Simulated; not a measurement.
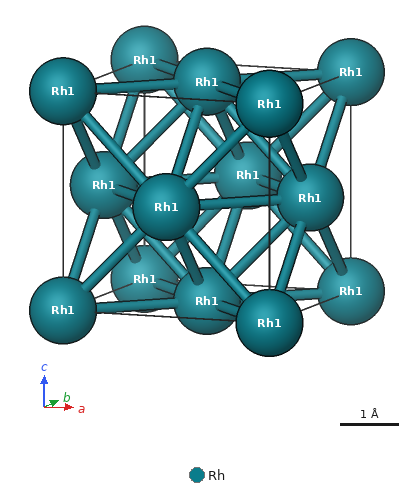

The structure as given in the input (ball-and-stick view of the cell 4 times as large as that of the calculation, set on its symmetry axes, seen slightly off an axis; atoms are numbered from 1 in the order of the input). An atom can appear more than once, as a periodic image. Near neighbours in the periodic cell (some may lie outside the picture): Rh has 12 Rh at 2.71 Å.

# Two runs on Rh

System: Rh (1 atom in the cell).
Method of run A: DFT LDA, scalar-relativistic, plane waves, PAW, no spin polarisation.

The structure derives from an entry of the Crystallography Open Database. Text and figures count atoms from 1; the logs count them from 0 in places.

**Input file, run A**
```yaml
crystal:
  lattice:
    - [0.0, 1.9149890286, 1.9149890286]
    - [1.9149890286, 0.0, 1.9149890286]
    - [1.9149890286, 1.9149890286, 0.0]
  atoms:
    - { symbol: Rh, position: [0.0, 0.0, 0.0] }
basis:
  ecutwfc: 420
kpoints:
  mp_grid: { grid: [18, 18, 18] }
  band_path:
    path:
      - [[0.0, 0.0, 0.0], [0.5, 0.0, 0.5], [0.625, 0.25, 0.625]]
      - [[0.375, 0.375, 0.75], [0.0, 0.0, 0.0], [0.5, 0.5, 0.5], [0.5, 0.25, 0.75], [0.5, 0.0, 0.5]]
    npoints: 14
hamiltonian:
  xc: lda
scf:
  occupations: { method: gaussian, width: 0.1 }
  n_extra_bands: 6
output:
  forces: true
  stress: true
  eigenvalues: true
  populations: true
  dos: { projected: true, de: 0.02, nscf_kmesh: { grid: [27, 27, 27] } }
  bader: true
  write_density: true
  write_potential: true
  elf: true
  volumetric_format: npy
```

Launched with:
```bash
dft run input.yaml --threads 1 --pin off --max-ram 2560MiB --backend cpu --events-out ev --progress --plain --runs-dir out
```

Hardware: 1 thread of Arm Neoverse V1, 24 GiB of memory available, shared host.

**Output, shortened to warnings, some set-up lines, iterations and results (run A)**
```
Basis set: ecut = 420 eV, 283 PW (Γ)
Symmetry: 48 space group operations
k-points: 195 of 5832
Initial density: superposition of atomic densities (neutral atoms: chi_scale 0, normalization atom), corrected by the library's trained network
[...]
SCF iter   1: F=—  HF=-6278.610732 eV  |F-HF|=—  |Δ(HF+E_count)|=         —  Δρ=1.10e-2  dr2=1.07e-2  ethr=1.77e-3  ⟨swp⟩=4.9  Hψ=15452  notcnv=0  defer=28
SCF iter   2: F=—  HF=-6278.607791 eV  |F-HF|=—  |Δ(HF+E_count)|=   2.94e-3  Δρ=5.03e-3  dr2=1.45e-3  ethr=6.30e-5  ⟨swp⟩=2.5  Hψ=5489  notcnv=0  defer=88
SCF iter   3: F=—  HF=-6278.607416 eV  |F-HF|=—  |Δ(HF+E_count)|=   3.75e-4  Δρ=2.45e-3  dr2=1.53e-4  ethr=8.50e-6  ⟨swp⟩=2.7  Hψ=4142  notcnv=0  defer=88
SCF iter   4: F=—  HF=-6278.607384 eV  |F-HF|=—  |Δ(HF+E_count)|=   3.21e-5  Δρ=1.23e-4  dr2=6.47e-7  ethr=8.97e-7  ⟨swp⟩=2.0  Hψ=2850  notcnv=0  defer=88
SCF iter   5: F=—  HF=-6278.607385 eV  |F-HF|=—  |Δ(HF+E_count)|=   3.98e-7  Δρ=5.51e-5  dr2=1.36e-7  ethr=3.80e-9  ⟨swp⟩=2.4  Hψ=3750  notcnv=0  defer=88
SCF iter   6: F=-6278.607385 eV  HF=-6278.607385 eV  |F-HF|=2.73e-9  |Δ(HF+E_count)|=   4.70e-8  Δρ=9.67e-6  dr2=4.16e-9  ethr=5.88e-10  ⟨swp⟩=10.8  Hψ=16556  notcnv=0
SCF 1 converged in 6 iterations: F = -6278.607385 eV  dr2 = 4.16e-9
NSCF: frozen V_eff on 86 k-points
NSCF: frozen V_eff on 560 k-points
SCF converged after 6 iterations
Free energy (F): -6278.607385 eV
Harris-Foulkes:  -6278.607385 eV  (|F-HF|=2.73e-9)
Internal energy: -6278.600344 eV  (E = F + TS)
E sigma→0 (E₀):  -6278.603864 eV
Entropy (-TS):   -0.007040 eV (-7.040 meV/atom)
Fermi energy:    21.464267 eV
--- Per-component energies (eV) ---
  E_band       = -99.191994
  E_kinetic    = 572.479950
  E_local      = -1593.761329  (includes V_loc(G=0)·N_el)
  E_nonlocal   = 360.165644
  E_hartree    = 556.776711
  E_xc         = -220.298018
  E_vxc        = -277.740909  (∫ρ·V_xc dr)
  E_paw        = -3463.724734  (= ΣΔE_a)
  E_vpaw       = -273.891922  (= ΣTr[D̂ρ^β])
  E_aug_tail   = 0.000772  (compensation charges beyond the density's cutoff)
  E_ewald      = -2490.861824
  E_core_change = 0.622482  (= ΣΔE_core)
  E_smearing   = -0.007040  (= −TS)
  E_closure    = -0.000000  (closes the sum)
  Σ components = -6278.607385   (vs F -6278.607385, Δ=0.00e0)
--- Forces (eV/Å), atoms counted from 1 ---
  atom   1  Rh    -0.00000000     0.00000000    -0.00000000
  max |Σ_I F_I| component: 8.22e-32 eV/Å
--- Stress (GPa, compression-positive) ---
      -16.447330      -0.000000      -0.000000
       -0.000000     -16.447330      -0.000000
        0.000000      -0.000000     -16.447330
  P = ⅓ Tr σ = -16.4473 GPa (-164.473 kbar)
--- Löwdin populations: 1 site ---
  site symbol       q [e]
     0     Rh     16.8938
  spilling = 0.006247 (of n_electrons = 17.000000)
--- Bader charges: 1 site ---
  site symbol  charge [e]  shift [e]
     0     Rh      0.0000     0.0000
  estimated error of the sums over rays = 6.1e-7 e
```

The input of run B differs as follows (lines with − go, lines with + come):
```diff
-  xc: lda
+  xc: pbe
```

What does this change do to the results?

The total energies belong to different methods, so their difference says nothing on which is more stable or more accurate. The pressure goes from −16.45 to −0.01 GPa. The functional changes from LDA to PBE. Along LDA, PBEsol, PBE and RPBE the binding weakens and the preferred volume grows, so the same cell is under more pressure with the later ones. The number of SCF iterations is the same.

**Output, shortened to warnings, some set-up lines, iterations and results (run B)**
```
Basis set: ecut = 420 eV, 283 PW (Γ), exchange–correlation on 40×40×40 points (8 copies of the dense FFT grid, shifted against one another)
Symmetry: 48 space group operations
k-points: 195 of 5832
Initial density: superposition of atomic densities (neutral atoms: chi_scale 0, normalization atom), corrected by the library's trained network
[...]
SCF iter   1: F=—  HF=-6402.892154 eV  |F-HF|=—  |Δ(HF+E_count)|=         —  Δρ=2.66e-3  dr2=2.41e-4  ethr=1.77e-3  ⟨swp⟩=5.2  Hψ=15612  notcnv=0  defer=28
SCF iter   2: F=—  HF=-6402.892151 eV  |F-HF|=—  |Δ(HF+E_count)|=   3.02e-6  Δρ=1.41e-3  dr2=6.78e-5  ethr=1.41e-6  ⟨swp⟩=2.8  Hψ=6226  notcnv=0  defer=66
SCF iter   3: F=—  HF=-6402.892160 eV  |F-HF|=—  |Δ(HF+E_count)|=   9.38e-6  Δρ=6.88e-4  dr2=1.29e-5  ethr=3.99e-7  ⟨swp⟩=2.0  Hψ=3544  notcnv=0  defer=66
SCF iter   4: F=—  HF=-6402.892171 eV  |F-HF|=—  |Δ(HF+E_count)|=   1.03e-5  Δρ=9.50e-5  dr2=8.23e-7  ethr=7.61e-8  ⟨swp⟩=2.5  Hψ=4017  notcnv=0  defer=66
SCF iter   5: F=-6402.892171 eV  HF=-6402.892171 eV  |F-HF|=1.75e-8  |Δ(HF+E_count)|=   6.58e-8  Δρ=2.90e-5  dr2=5.05e-8  ethr=4.84e-9  ⟨swp⟩=2.1  Hψ=3706  notcnv=0  defer=66
SCF iter   6: F=-6402.892171 eV  HF=-6402.892171 eV  |F-HF|=2.06e-10  |Δ(HF+E_count)|=   6.46e-9  Δρ=1.76e-6  dr2=3.04e-10  ethr=2.97e-10  ⟨swp⟩=8.6  Hψ=16875  notcnv=0
SCF 1 converged in 6 iterations: F = -6402.892171 eV  dr2 = 3.04e-10
NSCF: frozen V_eff on 86 k-points
NSCF: frozen V_eff on 560 k-points
SCF converged after 6 iterations
Free energy (F): -6402.892171 eV
Harris-Foulkes:  -6402.892171 eV  (|F-HF|=2.06e-10)
Internal energy: -6402.885011 eV  (E = F + TS)
E sigma→0 (E₀):  -6402.888591 eV
Entropy (-TS):   -0.007160 eV (-7.160 meV/atom)
Fermi energy:    21.790096 eV
--- Per-component energies (eV) ---
  E_band       = -94.228173
  E_kinetic    = 572.781096
  E_local      = -1589.268017  (includes V_loc(G=0)·N_el)
  E_nonlocal   = 354.503674
  E_hartree    = 558.563957
  E_xc         = -221.765257
  E_vxc        = -278.387693  (∫ρ·V_xc dr)
  E_paw        = -3586.839525  (= ΣΔE_a)
  E_vpaw       = -270.986738  (= ΣTr[D̂ρ^β])
  E_aug_tail   = 0.000884  (compensation charges beyond the density's cutoff)
  E_ewald      = -2490.861824
  E_smearing   = -0.007160  (= −TS)
  E_closure    = 0.000000  (closes the sum)
  Σ components = -6402.892171   (vs F -6402.892171, Δ=0.00e0)
--- Forces (eV/Å), atoms counted from 1 ---
  atom   1  Rh    -0.00000000     0.00000000     0.00000000
  max |Σ_I F_I| component: 1.40e-31 eV/Å
--- Stress (GPa, compression-positive) ---
       -0.008289      -0.000000       0.000000
       -0.000000      -0.008289      -0.000000
        0.000000       0.000000      -0.008289
  P = ⅓ Tr σ = -0.0083 GPa (-0.083 kbar)
--- Löwdin populations: 1 site ---
  site symbol       q [e]
     0     Rh     16.8970
  spilling = 0.006061 (of n_electrons = 17.000000)
--- Bader charges: 1 site ---
  site symbol  charge [e]  shift [e]
     0     Rh      0.0000     0.0000
  estimated error of the sums over rays = 6.0e-7 e
```

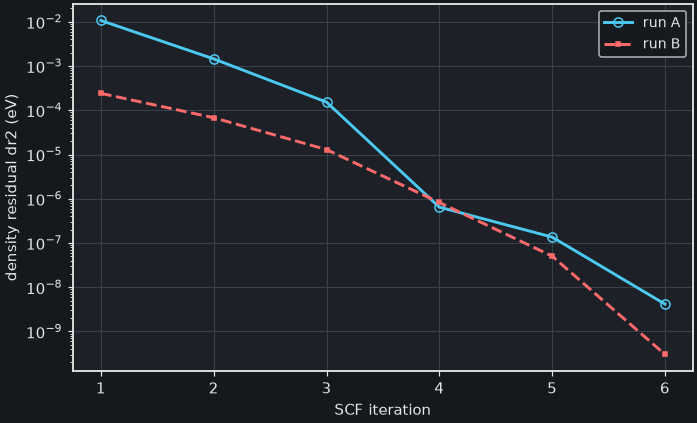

Convergence of the two runs: density residual dr2 against the SCF iteration. Run A takes 6 iterations in all, and run B takes 6.

**The two runs side by side**

| quantity | run A | run B |
| --- | --- | --- |
| outcome | converged | converged |
| free energy per atom (eV) | −6278.6074 | −6402.8922 |
| energy per atom, smearing taken to zero (eV) | −6278.6039 | −6402.8886 |
| gap on the mesh (eV) | 0.00 | 0.00 |
| pressure (GPa) | −16.45 | −0.01 |
| largest force (eV/Å) | 0.000 | 0.000 |
| SCF iterations | 6 | 6 |
| irreducible k-points | 195 | 195 |
| plane waves at Γ | 283 | 283 |
| wall time (shared host) | 10 s | 10 s |

For run A: The cell is under a tension of 16.4 GPa at this level, so it is not at its volume of zero pressure.
